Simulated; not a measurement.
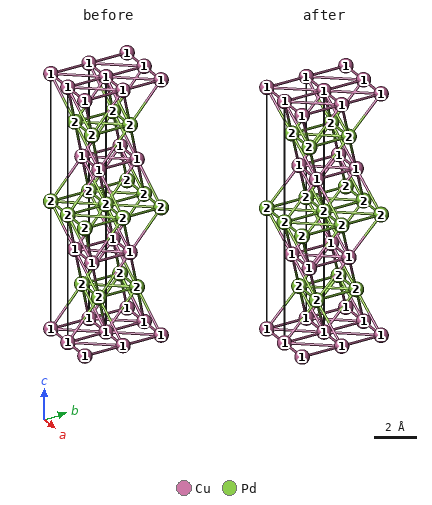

Left: a symmetric starting cell of CuPd. Right: the same structure after one change, at the same scale. The picture is a ball-and-stick view of the conventional cell (3 times the calculation's cell), repeated 2 × 2 × 1 with one cell outlined, seen slightly off an axis. Lengths and directions refer to the drawn axes.

Level of theory: DFT PBEsol, scalar-relativistic, plane waves, PAW. Set-up: plane-wave cutoff 420 eV; k-point mesh 18 × 18 × 18; occupations gaussian; smearing width 0.1 eV; no spin polarisation.

> Which change leads from the left to the right?

The cell is strained by −5.4 % along c and +3.6 % across it (volume +1.6 %), the atoms keeping their fractional coordinates. No relaxation follows. The starting cell wasn't computed here and needn't be at equilibrium, so pressure and forces aren't due to the change alone.

> And its effect?

Among the bonded contacts that change: Pd–Pd 2.709 → 2.807 Å, Cu–Cu 2.709 → 2.807 Å, Cu–Pd 2.626 → 2.571 Å. The space group stays R-3m (No. 166). The pressure is −4.6 GPa (not all of it need come from the change, since the unchanged cell can be under pressure at this level too). The principal stresses (compression positive) are 4.4 GPa along c and −9.1 GPa across it. All forces vanish by symmetry.

Timing: the PBEsol single point behind this (2 atoms in its input) needed 36 s on one thread (processor not recorded). Launch command: `dft run input.yaml --threads 1 --pin off --max-ram 1331MiB --backend cpu --events-out ev --progress --plain --runs-dir out`. The program was a development build.
